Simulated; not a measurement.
System: zincblende BeSe, space group F-43m (No. 216), 2 atoms in the primitive cell, relaxed with r2SCAN; cubic a = 5.162 Å. Starting point: PBE, built-in PAW set, no spin polarisation, no spin-orbit coupling, 6×6×6 k mesh, 420 eV cutoff, fixed occupations. Many-body step: G0W0 with empty bands 102, screening cutoff 120 eV and frequency treatment contour deformation.

In PBE the smallest gap over these k points is 2.65 eV, with direct gaps of 4.29 eV at Γ, 5.27 eV at X and 5.36 eV at L.

What does G0W0 give?

Answer. Over the k points that were corrected, the smallest gap goes from 2.65 eV in PBE (Γ to X) to 3.75 eV in G0W0 (Γ to X), a change of +1.10 eV (+41 %). Counted from the valence top, the lowest empty level moves by +1.39 eV at Γ, +1.10 eV at X and +1.31 eV at L; over the 8 points that were corrected the shifts run from +1.10 to +1.41 eV: a spread of 0.31 eV on a mean of 1.30 eV, so one scissor shift describes this level only roughly. The top filled level also moves against the valence top, by −0.16 eV at X. Down to 2.6 eV under the top, the filled levels drop by about 0.06 eV more for each eV of depth, so the valence band is stretched by about 6 %.

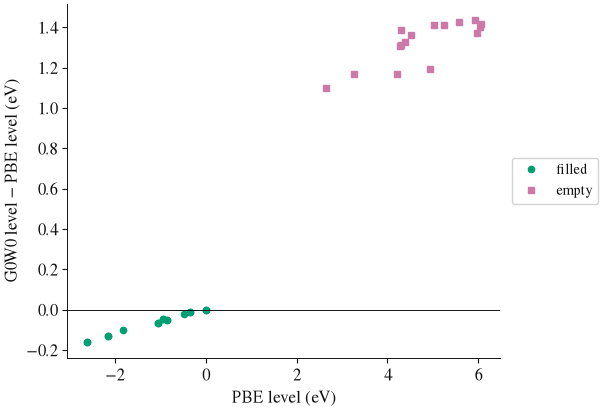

Change of each level from PBE to G0W0 against its PBE energy, both sets counted from their own valence top.

| k point | PBE direct gap (eV) | G0W0 direct gap (eV) |
| --- | --- | --- |
| Γ | 4.29 | 5.68 |
| X | 5.27 | 6.53 |
| L | 5.36 | 6.74 |

Spin-orbit coupling is left out, which matters for Se. The k mesh is thin for GW. Bands, cutoffs and mesh are finite, so these values aren't at the basis limit.

The run behind this (2 atoms in its input) took 13 s (wall time) on one NVIDIA H100 GPU, with 2 threads of AMD EPYC 7R13 (Zen 3). The host was shared, and the program was a development build.
